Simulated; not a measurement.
ZnCl2 (space group R-3m, No. 166): a calculation's input that goes back to an entry of the Crystallography Open Database (an earlier step may have relaxed or displaced it).

```cif
data_structure
_symmetry_space_group_name_H-M 'R-3m:H'
_symmetry_Int_Tables_number 166
_cell_length_a 3.5345
_cell_length_b 3.5345
_cell_length_c 17.4274
_cell_angle_alpha 90.000
_cell_angle_beta 90.000
_cell_angle_gamma 120.000
_cell_volume 188.55
loop_
_atom_site_label
_atom_site_type_symbol
_atom_site_symmetry_multiplicity
_atom_site_Wyckoff_symbol
_atom_site_fract_x
_atom_site_fract_y
_atom_site_fract_z
_atom_site_occupancy
Zn1 Zn 3 a 0.00000 0.00000 0.00000 1
Cl1 Cl 6 c 0.00000 0.00000 0.25512 1
```

Describe how the polyhedra about Zn are linked (bonds: Cl–Zn below 2.8 Å).

Zn: ZnCl6 octahedron, sharing edges with six neighbours.

They form layers of edge-sharing octahedra parallel to (001).

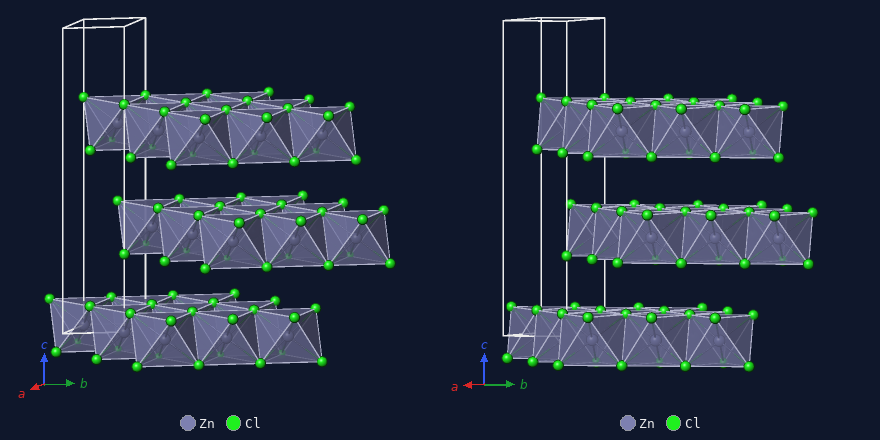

Polyhedra are drawn about Zn (bonds: Cl–Zn below 2.8 Å); other atoms are plain spheres. Two views of the same piece.

The HSE06 single point behind this (3 atoms in its input) took 9.1 s of wall time on 4 threads (processor not recorded). The command was `dft run input.yaml --threads 4 --pin off --max-ram 3686MiB --backend cpu --events-out ev --progress --plain --runs-dir out`. The program was a development build.
